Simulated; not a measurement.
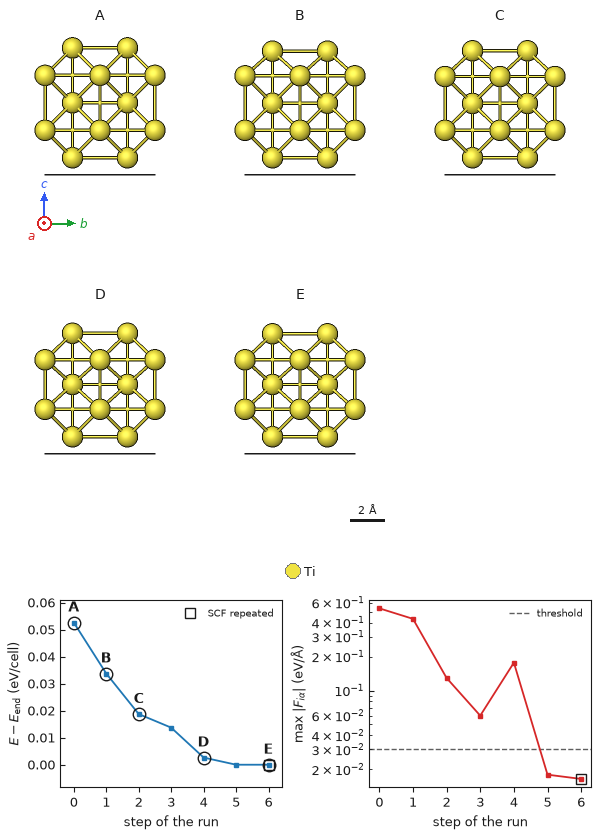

Frames of a constrained relaxation of a slab of composition Ti (cut from the Im-3m phase), marked on the history of the run. Style: ball-and-stick. Shown: the 2 × 2 repeat of the cell, outlined in the plane, without the vacuum, along the a axis.

Case: clean slab, lower half held. The slab is the (1 0 0) face of Ti. 2 atoms are held fixed.

Level of theory: DFT r2SCAN, scalar-relativistic, plane waves, PAW. Settings: plane-wave cutoff 500 eV; k-point mesh 9 × 9 × 1; occupations gaussian; smearing width 0.1 eV; no spin polarisation; dipole correction; atoms relaxed in a fixed cell; force threshold 0.03 eV/Å; at most 70 steps.

**What happens along the run?**

The energy falls by 52.6 meV per cell of the calculation in 5 accepted moves (6 points after the start). The largest force component left free by the constraints goes from 0.53 to 0.016 eV/Å. 1 step only repeated the SCF at the same geometry. A Ti atom moves most: 0.41 Å along the normal (−c). The cell stays as it was. Among the contacts that change: Ti–Ti 3.252 → 2.928 Å, Ti–Ti 3.252 → 2.998 Å, Ti–Ti 3.252 → 3.094 Å, Ti–Ti 2.816 → 2.724 Å. Cost: 2.1 min on 2 threads of Arm Neoverse V1, on a shared host, peak memory 0.89 GiB. From step 0 to 1: a Ti atom moves most (0.19 Å), energy −18.9 meV per cell of the calculation. From step 1 to 2: a Ti atom moves most (0.04 Å), energy −15.0 meV per cell of the calculation. From step 2 to 4: a Ti atom moves most (0.25 Å), energy −16.1 meV per cell of the calculation. From step 4 to 6: a Ti atom moves most (0.03 Å), energy −2.7 meV per cell of the calculation.
